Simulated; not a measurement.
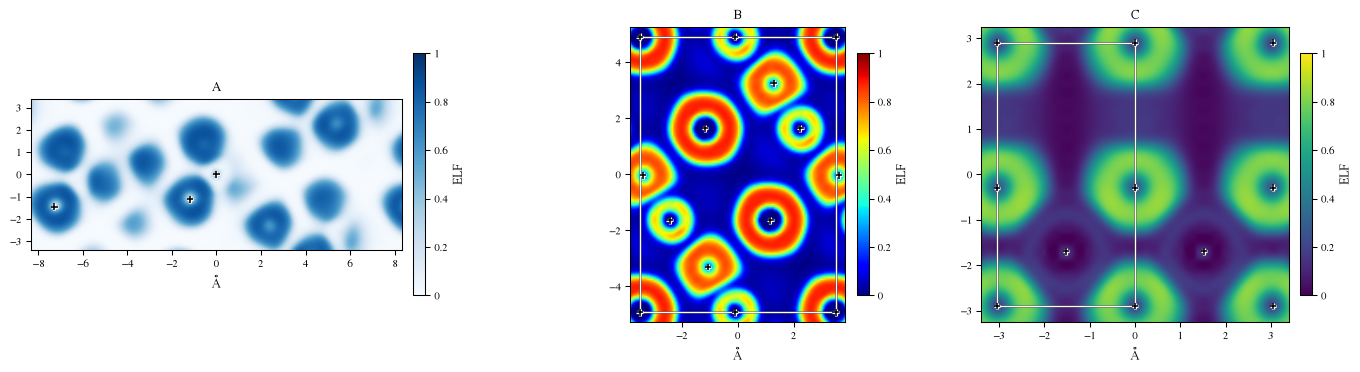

The electron localisation function of 3 systems, each on a plane through atoms (crosses mark nuclei in the plane).

Level of theory: DFT, r2SCAN, plane waves, PAW.

System 1: Ga2O3, the (100) plane of the conventional cell. Space group C2/m; started from the measured structure prototype, which need not be the ambient phase.

```xyz
20
Lattice="12.2546 0.0000 0.0048 0.0000 3.0391 0.0000 -1.3884 0.0000 5.6400" Properties=species:S:1:pos:R:3 pbc="T T T"
Ga    0.0057    0.0000    4.4829
Ga    6.1331    1.5196    4.4854
Ga    4.7332    1.5196    1.1595
Ga   10.8605    0.0000    1.1619
Ga    1.5087    1.5196    1.7742
Ga    7.6361    0.0000    1.7766
Ga    3.2302    0.0000    3.8682
Ga    9.3575    1.5196    3.8706
O     1.8608    0.0000    0.6163
O     7.9881    1.5196    0.6187
O     2.8781    1.5196    5.0261
O     9.0054    0.0000    5.0285
O     1.3419    0.0000    3.1792
O     7.4693    1.5196    3.1816
O     3.3970    1.5196    2.4632
O     9.5243    0.0000    2.4656
O     5.7262    0.0000    1.4477
O    11.8535    1.5196    1.4501
O    -0.9873    1.5196    4.1948
O     5.1401    0.0000    4.1972
```

System 2: SiO2, the (111) plane of the conventional cell. Space group I2₁2₁2₁; started from the measured structure prototype, which need not be the ambient phase.

```xyz
24
Lattice="4.1879 0.0000 0.0000 0.0000 4.5460 0.0000 0.0000 0.0000 15.4115" Properties=species:S:1:pos:R:3 pbc="T T T"
Si    0.0000    1.1365    4.7808
Si    2.0939    3.4095   12.4866
Si    0.0000    3.4095    2.9249
Si    2.0939    1.1365   10.6307
Si    2.0939    3.4095    0.9703
Si    0.0000    1.1365    8.6761
Si    2.0939    1.1365    6.7354
Si    0.0000    3.4095   14.4412
O     3.0930    2.6303    1.9902
O     0.9991    0.3574    9.6960
O     1.0949    4.1886    1.9902
O     3.1888    1.9156    9.6960
O     3.0930    1.9156    5.7155
O     0.9991    4.1886   13.4213
O     1.0949    0.3574    5.7155
O     3.1888    2.6303   13.4213
O     3.5040    0.0000    3.8529
O     1.4101    2.2730   11.5586
O     0.6839    2.2730    3.8529
O     2.7778    0.0000   11.5586
O     1.0470    2.5848    0.0000
O     3.1409    0.3118    7.7058
O     3.1409    4.2342    0.0000
O     1.0470    1.9612    7.7058
```

System 3: BaTiO3, the (110) plane of the conventional cell. Space group R3m; started from the measured structure prototype, which need not be the ambient phase; computed without spin polarisation.

> Which map belongs to which system?

Panel A is system 2, SiO2: the plane holds Si and O. Si–O (1.64 Å): the ELF peaks at about 0.85 between the atoms, as expected for a polar covalent bond. Panel B is system 3, BaTiO3: the plane holds Ba, Ti and O. Ti–O (1.87 Å): the ELF peaks at about 0.80 in the valence shell of O, 0.6 Å from its nucleus, and is about 0.25 at the midpoint (no localised pair shows between them). Panel C is system 1, Ga2O3: the plane holds Ga and O. Ga–O (1.94 Å): the ELF peaks at about 0.85 in the valence shell of O, 0.6 Å from its nucleus, and is about 0.35 at the midpoint.

Timing: 3 timed runs behind this (r2SCAN relaxation; inputs of 5 to 12 atoms) took 62 s to 5.2 min of wall time each, on 1 to 2 threads of AMD EPYC 7R13 (Zen 3), plus one NVIDIA H100 GPU for one of the runs. Launch command of the longest: `dft run input.yaml --threads 1 --pin off --max-ram 29491MiB --backend cpu --events-out ev --progress --plain --runs-dir out`. The hosts were shared with other jobs. The program was a development build.
